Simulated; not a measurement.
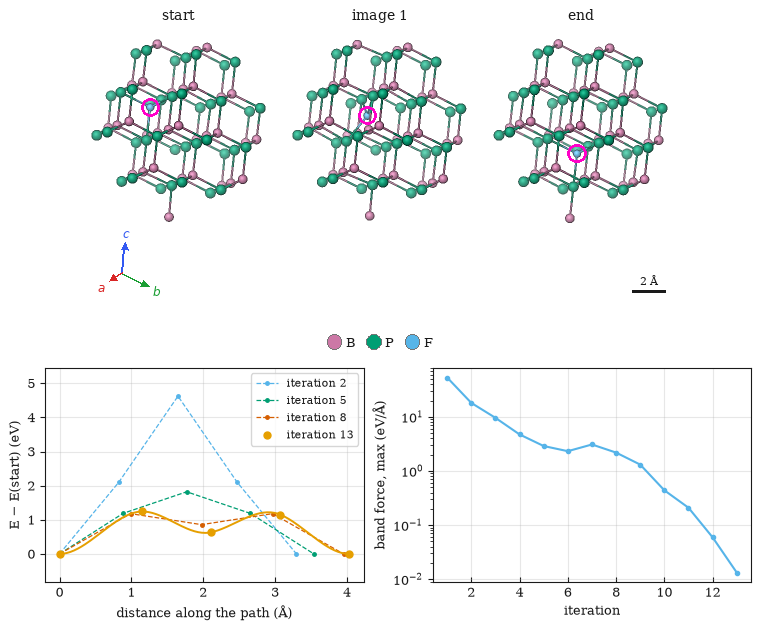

A nudged-elastic-band calculation for a defect cell of composition B16P16F (cell charge −1) (33 atoms in the cell). Images are numbered from 0 (start) to 4 (end). The plot follows the band through its iterations. The picture is a ball-and-stick view of the atoms within 5.8 Å of the middle of the path, seen slightly off an axis. The moving atom is ringed, with any periodic copies. Bonds to atoms that aren't drawn are left out.

Level of theory: DFT PBE, scalar-relativistic, plane waves, PAW. Settings: plane-wave cutoff 420 eV; k-point mesh 2 × 2 × 2; Gaussian smearing 0.02 eV; 3 movable images; climbing image.

Judge this run.

The run is converged, with reservations. The band converged in 13 iterations. The largest component of the band force went from 53 to 0.013 eV/Å. The climbing image converged on the top of the path. Its curvatures weren't checked. The first iteration put the highest image at 11.67 eV. The barrier is about 1.24 eV in both directions, with image 1 at the top; the ends have the same energy. The profile has 2 maxima (images 1, 3) with a dip at image 2 (+0.63 eV), so the process runs in steps.

Limits of the set-up: the periodic images lie only 7.9 Å apart, so the values are limited by the cell's size; the cell is charged, on a uniform background, and energies carry no finite-size correction.

The run took 120 s on 4 threads of Intel(R) Xeon(R) 6975P-C (Granite Rapids), on a shared host, peak memory 1.6 GiB.
